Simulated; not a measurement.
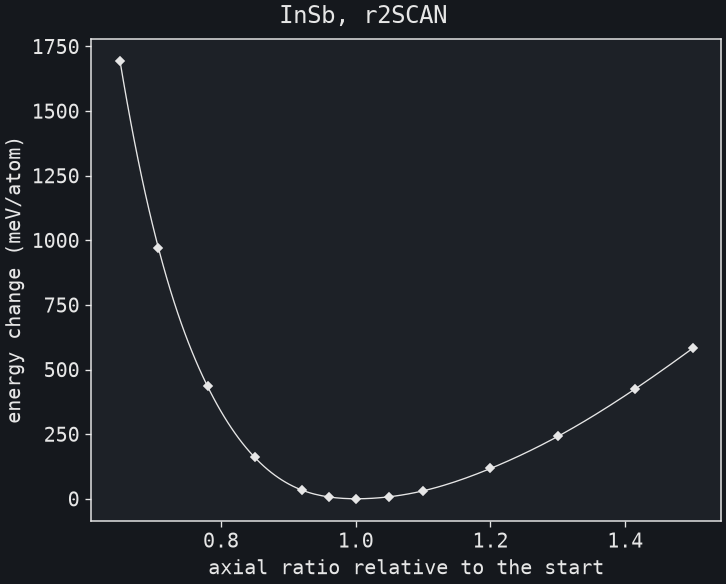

The picture above shows the energy change against relative axial ratio for InSb, space group Fm-3m (No. 225).

The given structure:
```yaml
crystal:
  lattice:
    - [0.00000, 3.07351, 3.07351]
    - [3.07351, 0.00000, 3.07351]
    - [3.07351, 3.07351, 0.00000]
  atoms:
    - { symbol: In, position: [0.00000, 0.00000, 0.00000] }
    - { symbol: Sb, position: [0.50000, 0.50000, 0.50000] }
```

Calculation: deformation of a crystal at fixed volume, lengths along the axis scaled against those across it, fractional coordinates fixed, by plane-wave density functional theory with PAW datasets, free energies less that of the undisturbed cell, pressure positive in compression; scalar-relativistic. Level: r2SCAN, no spin polarisation.

wave cutoff 500 eV; k mesh 6×6×6; occupations Gaussian; smearing width 0.15 eV; k shift (0, 0, 0) (mesh steps); start as given; path tetragonal; axis direction (0, 0, 1) (Cartesian unit vector).

From this curve and the settings, what does the calculation give for the pressure at the same points?

The pressure goes from 26.5 GPa at relative axial ratio 0.650 to 13.9 GPa at 1.500, not monotonically, with a low of −1.4 GPa at 1.000, and changes sign near 0.90 and 1.13.

| axial ratio relative to the start | pressure (GPa) |
| --- | --- |
| 0.650 | 26.5 |
| 0.707 | 15.4 |
| 0.780 | 6.4 |
| 0.850 | 1.9 |
| 0.920 | −0.6 |
| 0.960 | −1.2 |
| 1.000 | −1.4 |
| 1.050 | −1.2 |
| 1.100 | −0.5 |
| 1.200 | 1.5 |
| 1.300 | 4.9 |
| 1.414 | 9.8 |
| 1.500 | 13.9 |

Caveats: coarse k mesh; reference crystal is not relaxed.

Run times: 13 of the runs behind this (r2SCAN single point; inputs of 2 atoms) needed 3.7 to 6.5 s of wall time each (median 6.2 s), on one thread of AMD EPYC 7R43 (Zen 3). Launch command: `dft run input.yaml --threads 1 --pin off --max-ram 2560MiB --backend cpu --events-out ev --progress --plain --runs-dir out`. The hosts were shared, so the times are rough. The program was a development build.
